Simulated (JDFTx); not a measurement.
**Cu: 7 runs along one coordinate**

System: Cu (1 atom in the cell).
Method: Kohn-Sham DFT of a periodic cell, PBEsol, PseudoDojo-SR-PBEsol-0.4.1-standard, no spin polarisation (JDFTx 1.7.0 (patched build)).

The 7 runs differ only in the geometry, by an even scaling of the cell at fixed fractional positions. The structure derives from an entry of the Crystallography Open Database.

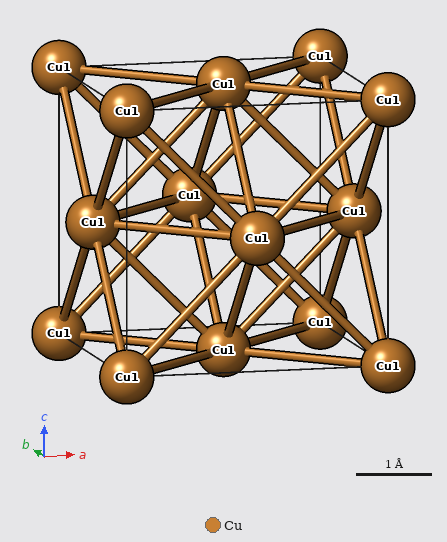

Figure 1. The structure of run 4 (ball-and-stick view of the cell 4 times as large as that of the calculation, set on its symmetry axes, seen slightly off an axis; atoms are numbered from 1 in the order of the input). An atom can appear more than once, as a periodic image.

**The input of run 4**
```
include Cu.lattice
coords-type Lattice
include Cu.ionpos

ion-species pseudo/Cu.upf
elec-cutoff 46
elec-ex-corr gga-PBEsol
kpoint-folding 13 13 13
elec-smearing Fermi 0.0018374661
elec-n-bands 15
electronic-SCF nIterations 100 energyDiffThreshold 1e-09
electronic-minimize nIterations 30 energyDiffThreshold 1e-7
forces-output-coords Cartesian

dump-name run.$VAR
dump End Ecomponents EigStats BandEigs Kpoints Forces Stress ElecDensity Dtot KEdensity
```

**File Cu.lattice of run 4**
```
lattice \
    0.0000000000     3.4156799703     3.4156799703 \
    3.4156799703     0.0000000000     3.4156799703 \
    3.4156799703     3.4156799703     0.0000000000
```

**File Cu.ionpos of run 4**
```
ion Cu     0.0000000000     0.0000000000     0.0000000000 1
```

Command:
```bash
jdftx -c 1 -i Cu.in -o Cu.out
```

Lattice vectors (Å) and fractional positions of run 4:
```
   0.000000    1.807500    1.807500
   1.807500    0.000000    1.807500
   1.807500    1.807500    0.000000
Cu  0.000000  0.000000  0.000000
```

Run 5 differs from it as follows:
```diff
-    0.0000000000     3.4156799703     3.4156799703 \
-    3.4156799703     0.0000000000     3.4156799703 \
-    3.4156799703     3.4156799703     0.0000000000
+    0.0000000000     3.4383010266     3.4383010266 \
+    3.4383010266     0.0000000000     3.4383010266 \
+    3.4383010266     3.4383010266     0.0000000000
```

**Results, with one run withheld**

| run | volume per atom (Å³) | free energy per atom, from the lowest run given (meV) | pressure (GPa) |
| --- | --- | --- | --- |
| 1 | 11.102 | 1.66 | 2.98 |
| 2 | 11.338 | 0.00 | −0.72 |
| 3 | 11.574 | 3.51 | −4.04 |
| 4 | 11.810 | 11.62 | −6.95 |
| 5 | 12.047 | ? | ? |
| 6 | 12.283 | 39.32 | −11.74 |
| 7 | 12.519 | 58.08 | −13.73 |

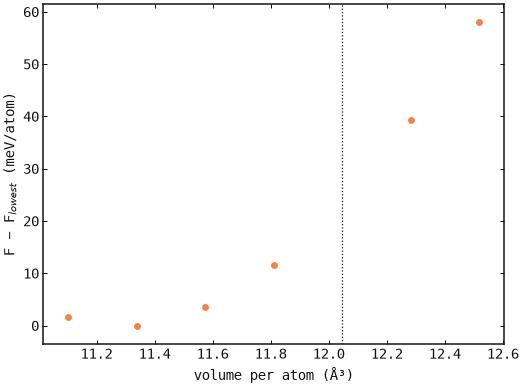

Figure 2. Free energy per atom of the runs given; the dotted line marks run 5.

Estimate the energy of run 5 from the others.

A cubic polynomial in V^(−2/3) (the Birch–Murnaghan form), fitted to the 6 runs given, misses them by at most 0.03 meV per atom. With x = V^(−2/3) − 0.19344 Å⁻², it reads F = 9.2886 − 3548.3 x + 3.3067e+05 x² + 8.9848e+05 x³ (meV per atom). At run 5 it gives 23.72 meV per atom, and the run itself gives 23.71. The slope of the fit gives a pressure −dF/dV of −9.46 GPa there, and the run prints −9.47 GPa. The fit has its minimum at 11.291 Å³ per atom, where V d²F/dV² gives 172 GPa: the bulk modulus at this level, since symmetry fixes the shape and the positions.

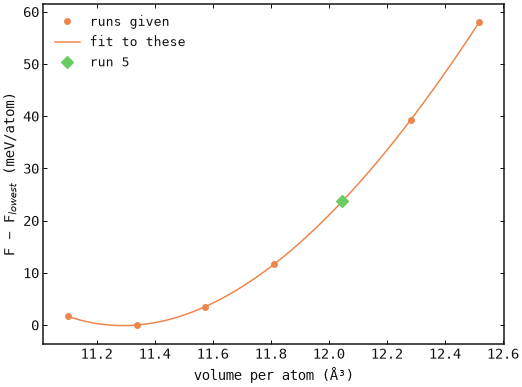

Figure 3. The fit and the withheld run.

**Some lines of the output (run 5)**
```
[...]
unit cell volume = 81.2946
     Etot =     -185.4473144309617396
        F =     -185.4474140524511085
	HOMO-LUMO gap: +0.006736
	Optical gap  : +0.060551 at state 39 ( [ +0.000000 +0.307692 +0.461538 ] spin 0 )
```

Timing: 7 timed runs behind this (PBEsol equation of state) took 34 to 38 s of wall time each (median 37 s), on one thread of Arm Neoverse V2. The hosts were shared, so the times are rough.
